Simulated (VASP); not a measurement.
System: FeN.

```yaml
crystal:
  lattice:
    - [4.30700, 0.00000, 0.00000]
    - [0.00000, 0.00000, -4.30700]
    - [0.00000, 4.30700, 0.00000]
  atoms:
    - { symbol: Fe, position: [0.50000, 0.50000, 0.00000] }
    - { symbol: Fe, position: [0.00000, 0.50000, 0.50000] }
    - { symbol: Fe, position: [0.00000, 0.00000, 0.00000] }
    - { symbol: Fe, position: [0.50000, 0.00000, 0.50000] }
    - { symbol: N, position: [0.75000, 0.75000, 0.25000] }
    - { symbol: N, position: [0.25000, 0.75000, 0.75000] }
    - { symbol: N, position: [0.25000, 0.25000, 0.25000] }
    - { symbol: N, position: [0.75000, 0.25000, 0.75000] }
```

Space group F-43m; computed pressure about −9 GPa in this cell; spin-polarised.

These are results of Kohn-Sham DFT of a periodic cell, RPBE, VASP PAW PBE potentials, materialsproject in VASP 6.6.1, not measurements.

Predict the valence pseudo-density between the atoms.

Fe–N (1.86 Å): ρ is about 0.89 e/Å³ halfway.

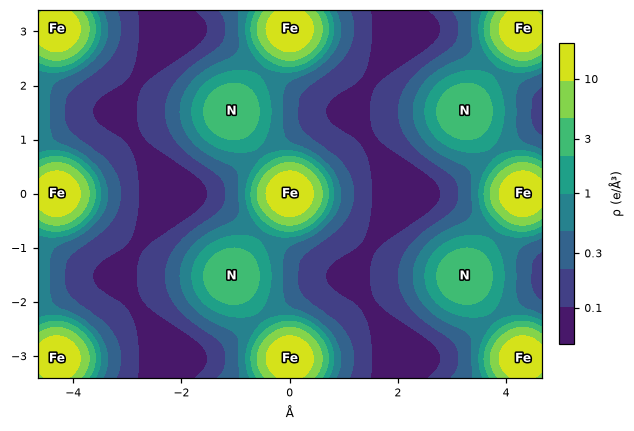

Computed valence pseudo-density on the (110) plane of the conventional cell. 

In a PAW calculation such maps are meaningful between the atoms, not at the nuclei.

Timing: the RPBE single point behind this (2 atoms in its input) took 51 s (wall time) on one MPI rank of Intel Xeon Platinum 8375C (Ice Lake). Command: `mpirun -np 1 vasp_std > vasp.out`. The host was shared, so the time is rough.
